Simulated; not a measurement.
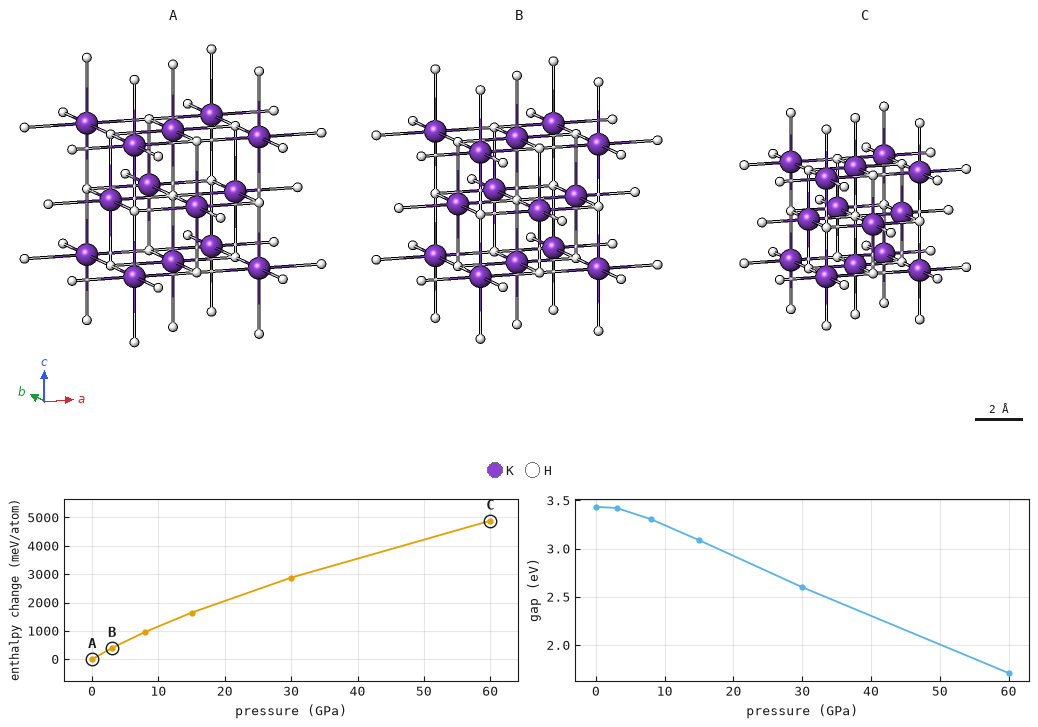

Members of a series of calculations on a crystal of KH (set up in Fm-3m), marked on the first curve. Style: ball-and-stick. Shown: the conventional cell (4 times the calculation's cell), slightly off an axis. Lengths and directions refer to the drawn axes.

The calculation used an electronic-structure code, DFT PBE, scalar-relativistic, plane waves, PAW. Settings: plane-wave cutoff 420 eV; occupations gaussian; smearing width 0.02 eV; no spin polarisation. The k-mesh is chosen for each cell (8×8×8, 10×10×10).

**Describe the series.**

The structure is relaxed at several pressures. A (pressure 0.0 GPa): enthalpy change 0.0 meV/atom, volume 23.11 Å³ per atom, gap 3.43 eV. B (pressure 3.0 GPa): enthalpy change 397 meV/atom, volume 19.65 Å³ per atom, gap 3.42 eV. C (pressure 60.0 GPa): enthalpy change 4885 meV/atom, volume 9.67 Å³ per atom, gap 1.71 eV. The rest compares A with C. The volume changes by −58.2 %, with a = b = c 5.697 → 4.261 Å (−25.2 %). Among the bonded contacts that change: H–K 2.848 → 2.130 Å.

Timing: 6 of the runs behind this (inputs of 2 atoms) needed 2.3 to 4 s of wall time each (median 2.9 s), on one thread (processor not recorded). Among them: PBE cell relaxation, 4 s. The program was a development build.
